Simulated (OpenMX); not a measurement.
# PtTe: 7 runs along one coordinate

System: PtTe (4 atoms in the cell).
Method: Kohn-Sham DFT of a periodic cell, LDA, OpenMX 2013 LDA set, no spin polarisation (OpenMX 3.8.5).

The 7 runs differ only in the geometry, by an even scaling of the cell at fixed fractional positions. The structure derives from an entry of the Crystallography Open Database.

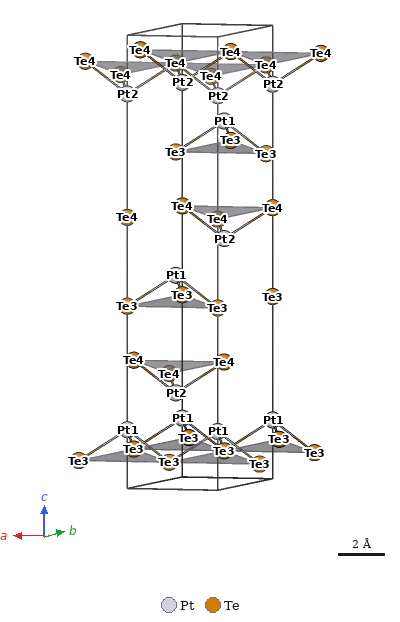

Figure 1. The structure of run 4 (polyhedral view of the cell 3 times as large as that of the calculation, set on its symmetry axes, seen at an oblique angle; polyhedra are completed across the faces of the cell; atoms are numbered from 1 in the order of the input). An atom can appear more than once, as a periodic image.

## Input of run 4
```
System.CurrrentDirectory             ./
System.Name                          TePt
DATA.PATH                            ./DFT_DATA13
level.of.stdout                      1
level.of.fileout                     0
Species.Number                       2
<Definition.of.Atomic.Species
  Pt  Pt7.0-s3p2d2f1         Pt_CA13
  Te  Te7.0-s3p2d2f1         Te_CA13
Definition.of.Atomic.Species>

Atoms.Number                         4
Atoms.SpeciesAndCoordinates.Unit     FRAC
<Atoms.SpeciesAndCoordinates
    1  Pt    0.1296666667    0.1296666667    0.1296666667   8.000  8.000
    2  Pt    0.8703333333    0.8703333333    0.8703333333   8.000  8.000
    3  Te    0.4020000000    0.4020000000    0.4020000000   8.000  8.000
    4  Te    0.5980000000    0.5980000000    0.5980000000   8.000  8.000
Atoms.SpeciesAndCoordinates>

Atoms.UnitVectors.Unit               Ang
<Atoms.UnitVectors
     1.9815661262    1.1440577364    6.6610334788
    -1.9815661262    1.1440577364    6.6610334788
     0.0000000000   -2.2881154728    6.6610334788
Atoms.UnitVectors>

scf.XcType                           LDA
scf.SpinPolarization                 off
scf.ElectronicTemperature            580.226
scf.energycutoff                     500.0
scf.maxIter                          100
scf.EigenvalueSolver                 band
scf.Kgrid                            9 9 9
scf.Mixing.Type                      rmm-diisk
scf.Init.Mixing.Weight               0.05
scf.Min.Mixing.Weight                0.001
scf.Max.Mixing.Weight                0.3
scf.Mixing.History                   25
scf.Mixing.StartPulay                8
scf.criterion                        1.0e-8
scf.stress.tensor                    on
MD.Type                              nomd
Band.dispersion                      on
Band.Nkpath                          9
<Band.kpath
    9   0.000000  0.000000  0.000000    0.500000  0.000000  0.000000  G L
    6   0.500000  0.000000  0.000000    0.500000  0.186333 -0.186333  L B1
   10   0.813667  0.500000  0.186333    0.500000  0.500000  0.500000  B Z
    5   0.500000  0.500000  0.500000    0.000000  0.000000  0.000000  Z G
   11   0.000000  0.000000  0.000000    0.343166  0.000000 -0.343166  G X
    5   0.656834  0.343166  0.000000    0.500000  0.500000  0.000000  Q F
    4   0.500000  0.500000  0.000000    0.656834  0.656834  0.186333  F P1
    9   0.656834  0.656834  0.186333    0.500000  0.500000  0.500000  P1 Z
    4   0.500000  0.000000  0.000000    0.813667  0.343166  0.343166  L P
Band.kpath>
```

Command:
```bash
openmx TePt.dat -nt 1 > TePt.std
```

Run 2 has the same physical settings and fractional positions; its lattice vectors (Å) are:
```
   1.954785    1.128596    6.571008
  -1.954785    1.128596    6.571008
   0.000000   -2.257191    6.571008
```

## Results, with one run withheld

```tsv
run	volume per atom (Å³)	free energy per atom, from the lowest run given (meV)
1	21.292	40.99
2	21.745	?
3	22.198	4.50
4	22.651	0.00
5	23.104	3.47
6	23.557	13.86
7	24.010	30.17
```

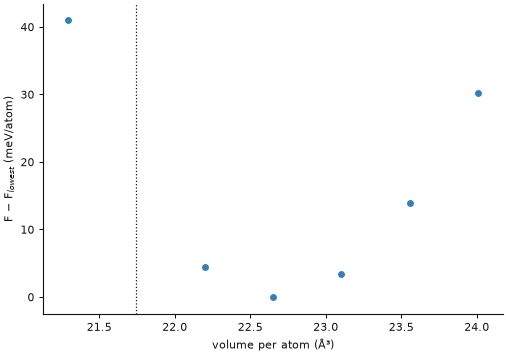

Figure 2. Free energy per atom of the runs given; the dotted line marks run 2.

What should run 2 give?

A cubic polynomial in V^(−2/3) (the Birch–Murnaghan form), fitted to the 6 runs given, misses them by at most 0.06 meV per atom. With x = V^(−2/3) − 0.12447 Å⁻², it reads F = 0.25156 − 1049.3 x + 1.3954e+06 x² + 7.2092e+06 x³ (meV per atom). At run 2 it gives 17.70 meV per atom, and the run itself gives 17.81. The fit has its minimum at 22.670 Å³ per atom, where V d²F/dV² gives 137 GPa. Cell shape and fractional positions are held, so this is the stiffness under even scaling; the relaxed bulk modulus wasn't computed and can be far lower in a crystal of layers, chains or molecules like this one.

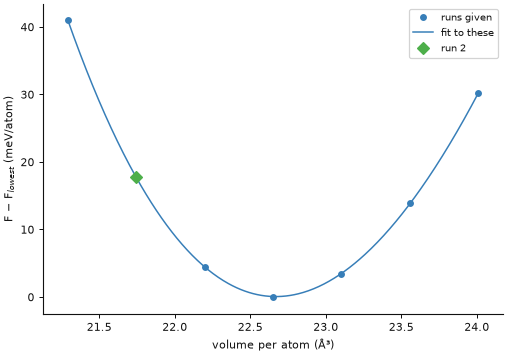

Figure 3. The fit and the withheld run.

## Some lines of the output (run 2)
```
[...]
  Cell_Volume =    586.971640812458 (Bohr^3)
        Total energy (Hartree) at MD = 1
   kloop=0
   kloop=1
   kloop=364
```

Notes: Points of doubt noted for this run: few d functions beyond semicore. Spin–orbit coupling is left out, which matters for Pt. With a small basis of atomic orbitals these values can differ much from converged plane-wave results.

Wall time of the runs with 4 atoms in the input: LDA single point (6 runs), 5.9 to 6.2 min each; LDA band structure, 7.1 min. They ran on one thread of Intel Xeon 6975P-C (Granite Rapids). The times give a sense of scale, and aren't a controlled comparison. The hosts were shared, so the times are rough.
